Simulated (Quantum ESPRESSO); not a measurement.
## A series of single points on Cu3AsSe4

System: Cu3AsSe4 (8 atoms in the cell).
Method: Kohn-Sham DFT of a periodic cell, LDA, GBRV 1.5 LDA, no spin polarisation (Quantum ESPRESSO 7.5).

The 7 runs differ only in the geometry, by an even scaling of the cell at fixed fractional positions. The structure derives from a Materials Project entry.

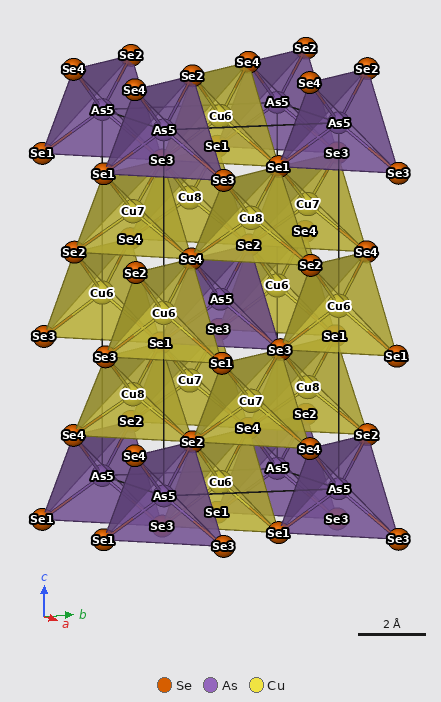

Figure 1. The structure of run 4 (polyhedral view of the cell 2 times as large as that of the calculation, set on its symmetry axes, seen slightly off an axis; polyhedra are completed across the faces of the cell; atoms are numbered from 1 in the order of the input). An atom can appear more than once, as a periodic image.

**Input of run 4**
```
&CONTROL
  calculation = 'scf'
  prefix = 'pwscf'
  outdir = './tmp'
  pseudo_dir = './pseudo'
  tstress = .true.
  disk_io = 'nowf'
/
&SYSTEM
  ibrav = 0
  nat = 8
  ntyp = 3
  ecutwfc = 56
  ecutrho = 448
  nbnd = 56
  occupations = 'smearing'
  smearing = 'fd'
  degauss = 0.00367493
/
&ELECTRONS
  conv_thr = 1.6d-09
  electron_maxstep = 120
  mixing_beta = 0.5
/
ATOMIC_SPECIES
Se    78.9710 se_lda_v1.uspp.F.UPF
As    74.9216 as_lda_v1.uspp.F.UPF
Cu    63.5460 cu_lda_v1.2.uspp.F.UPF
CELL_PARAMETERS angstrom
  -2.7797396600    2.7797396600    5.5250846000
   2.7797396600   -2.7797396600    5.5250846000
   2.7797396600    2.7797396600   -5.5250846000
ATOMIC_POSITIONS crystal
Se     0.6173972300    0.6173972300    0.4924852700
Se     0.3826027700    0.8750880400    0.0000000000
Se     0.1249119600    0.1249119600    0.5075147300
Se     0.8750880400    0.3826027700    0.0000000000
As     0.0000000000    0.0000000000    0.0000000000
Cu     0.5000000000    0.5000000000    0.0000000000
Cu     0.7500000000    0.2500000000    0.5000000000
Cu     0.2500000000    0.7500000000    0.5000000000
K_POINTS automatic
4 4 4 0 0 0
```

Command:
```bash
OMP_NUM_THREADS=1 mpirun -n 2 pw.x -nk 2 -in pw.in > pw.out
```

Run 3 differs from it as follows:
```diff
-  -2.7797396600    2.7797396600    5.5250846000
-   2.7797396600   -2.7797396600    5.5250846000
-   2.7797396600    2.7797396600   -5.5250846000
+  -2.7610831270    2.7610831270    5.4880023780
+   2.7610831270   -2.7610831270    5.4880023780
+   2.7610831270    2.7610831270   -5.4880023780
```

**Results, with one run withheld**

| run | volume per atom (Å³) | free energy per atom, from the lowest run given (meV) | pressure (GPa) |
| --- | --- | --- | --- |
| 1 | 20.065 | 1.29 | 1.23 |
| 2 | 20.492 | 0.00 | −0.52 |
| 3 | 20.919 | ? | ? |
| 4 | 21.346 | 9.83 | −3.37 |
| 5 | 21.773 | 20.04 | −4.55 |
| 6 | 22.200 | 33.26 | −5.58 |
| 7 | 22.627 | 49.13 | −6.53 |

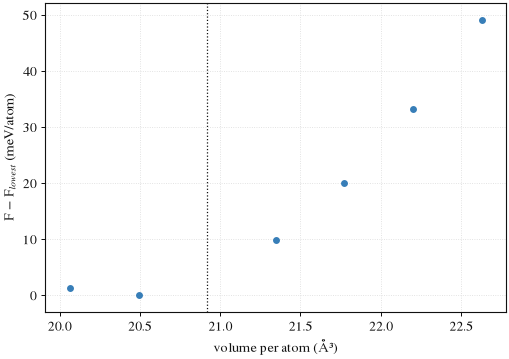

Figure 2. Free energy per atom of the runs given; the dotted line marks run 3.

Estimate the energy of run 3 from the others.

A cubic polynomial in V^(−2/3) (the Birch–Murnaghan form), fitted to the 6 runs given, misses them by under 0.01 meV per atom. With x = V^(−2/3) − 0.12980 Å⁻², it reads F = 10.608 − 5141.6 x + 6.0981e+05 x² + 1.7117e+06 x³ (meV per atom). At run 3 it gives 3.01 meV per atom, and the run itself gives 3.00. The slope of the fit gives a pressure −dF/dV of −1.87 GPa there, and the run prints −2.02 GPa. The two needn't agree exactly: the fit is approximate, and the printed stress carries an error of its own. The fit has its minimum at 20.399 Å³ per atom, where V d²F/dV² gives 79 GPa. Cell shape and fractional positions are held, so this is the stiffness under even scaling; the relaxed bulk modulus wasn't computed.

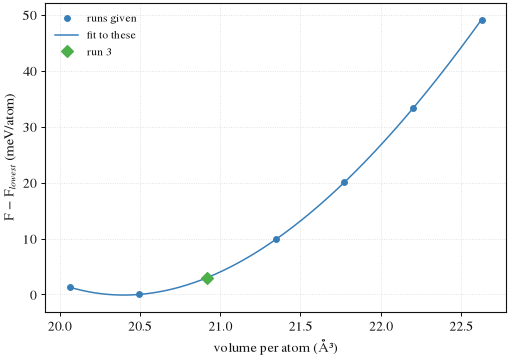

Figure 3. The fit and the withheld run.

**Some lines of the output (run 3)**
```
[...]
     total energy              =   -1423.27685558 Ry
     total energy              =   -1423.27722974 Ry
     total energy              =   -1423.27706778 Ry
     total energy              =   -1423.27712794 Ry
     total energy              =   -1423.27720951 Ry
     total energy              =   -1423.27722729 Ry
     total energy              =   -1423.27723515 Ry
     total energy              =   -1423.27723558 Ry
     total energy              =   -1423.27723559 Ry
     the Fermi energy is     7.3581 ev
!    total energy              =   -1423.27723559 Ry
     The total energy is F=E-TS. E is the sum of the following terms:
     Computing stress (Cartesian axis) and pressure
          total   stress  (Ry/bohr**3)                   (kbar)     P=      -20.22
```

Notes: Points of doubt noted for this run: coarse mesh.

Time and hardware: 7 timed runs behind this (LDA single point; inputs of 8 atoms) took 2.8 to 3.3 min of wall time each (median 3 min), on 2 MPI ranks of Arm Neoverse V1. The hosts were shared with other jobs, which can slow a run.
